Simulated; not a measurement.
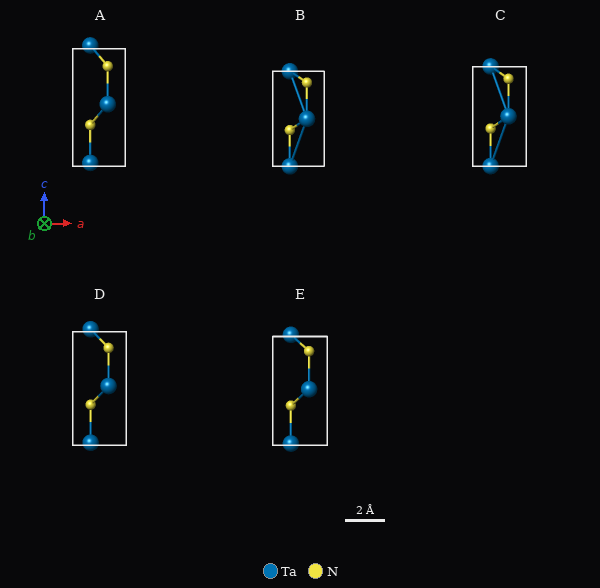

5 geometries from one relaxation of solid TaN (set up in P6_3mc) (coarse preliminary run), in shuffled order. A ball-and-stick model of the cell of the calculation, seen along the b axis.

Case: the second end member.

All numbers below come from DFT PBE, scalar-relativistic, plane waves, PAW. Set-up: plane-wave cutoff 420 eV; k-point mesh 6 × 6 × 4; occupations gaussian; smearing width 0.1 eV; no spin polarisation; cell and atoms relaxed; force threshold 0.05 eV/Å; at most 80 steps.

Question: Put them in the order of the run, from the start to the converged end.

Answer: B, C, E, D, A. They are steps 0, 1, 3, 4, 12, at +4.923 eV per cell of the calculation, +1.867 eV per cell of the calculation, +0.450 eV per cell of the calculation, +0.250 eV per cell of the calculation relative to the last. The largest moves relative to the cell, 0.18 Å, are those of Ta and N atoms. By element the largest moves are Ta 0.18 Å, N 0.18 Å. The drawn cell changes as follows: a = b 3.079 → 3.150 Å (+2.3 %), c 4.936 → 6.105 Å (+23.7 %); the volume changes by +29.4 %. Among the contacts that change: Ta–Ta 3.042 → 3.553 Å, N–Ta 1.872 → 2.113 Å, N–Ta 1.883 → 1.976 Å, Ta–Ta 3.079 → 3.150 Å. Among the angles between lasting bonds that change: Ta–N–Ta 110.7° → 96.4°, Ta–N–Ta 108.2° → 120.6°. The space group stays P6_3mc (No. 186). Over 10 accepted moves (12 points after the start) the energy falls by 4.923 eV per cell of the calculation. The largest force component goes from 1.3 to 0.0061 eV/Å. Pressure: 123.97 GPa at the start and 0.07 GPa at the end. At 2 points the geometry stayed and the basis and grid were re-selected for the new cell (energy shift of 0.187 eV per cell of the calculation at most each time). Cost: 7.4 s on 2 threads of AMD EPYC 9R45 96-Core Processor (Zen 5) (shared host), peak memory 0.41 GiB.
